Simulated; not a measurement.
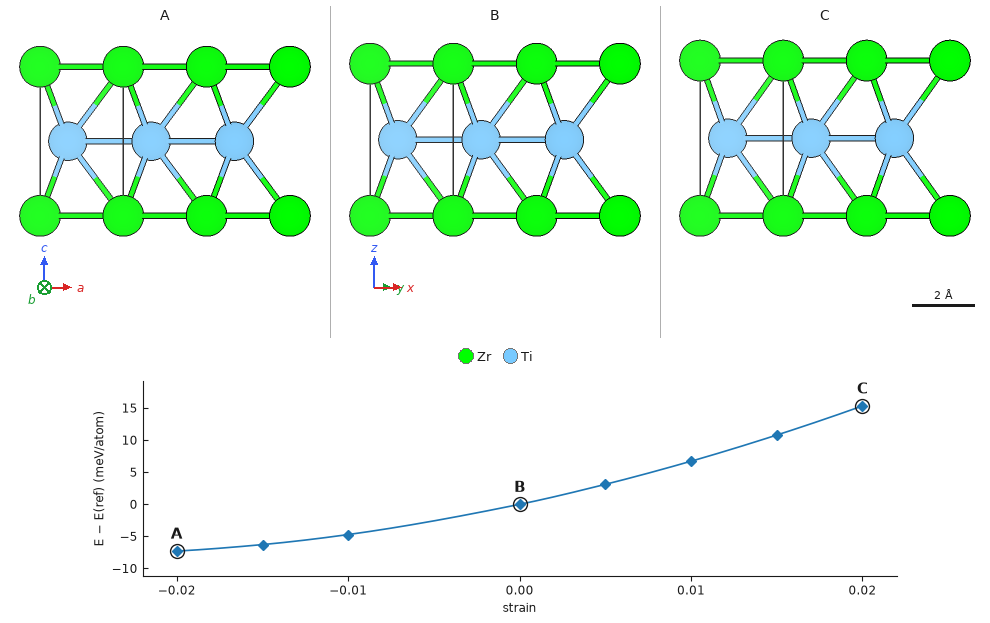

Energy scan for solid ZrTi (P-6m2), in which the cell is strained along z alone, with the atoms kept at their fractional coordinates. x, y and z are the Cartesian axes of the input. The lettered frames are marked on the plot. The picture is a ball-and-stick view of the cell of the calculation, repeated 3 × 2 × 1 with one cell outlined, seen along the b axis.

All numbers below come from DFT PBEsol, scalar-relativistic, plane waves, PAW. (plane-wave cutoff 420 eV; k-point mesh 18 × 18 × 10; occupations gaussian; smearing width 0.15 eV; no spin polarisation). Energies (free energies at the smearing named) are counted from the cell as listed in its source, which wasn't relaxed.

### What does the scan show?

The lowest computed point lies at the strain −0.02 (−7.3 meV/atom). The energy is still falling at the end of the range, so the minimum along this coordinate lies there or beyond. The unrelaxed reference is under a pressure of −4.4 GPa, which tilts the curve. The distortion keeps the space group P-6m2. At the strain −0.02 the cell of the drawing goes c 4.920 → 4.822 Å.

Timing: 8 of the runs behind this (PBEsol single point; inputs of 2 atoms) took 12 to 15 s of wall time each (median 13 s), on one thread (processor not recorded). The program was a development build.
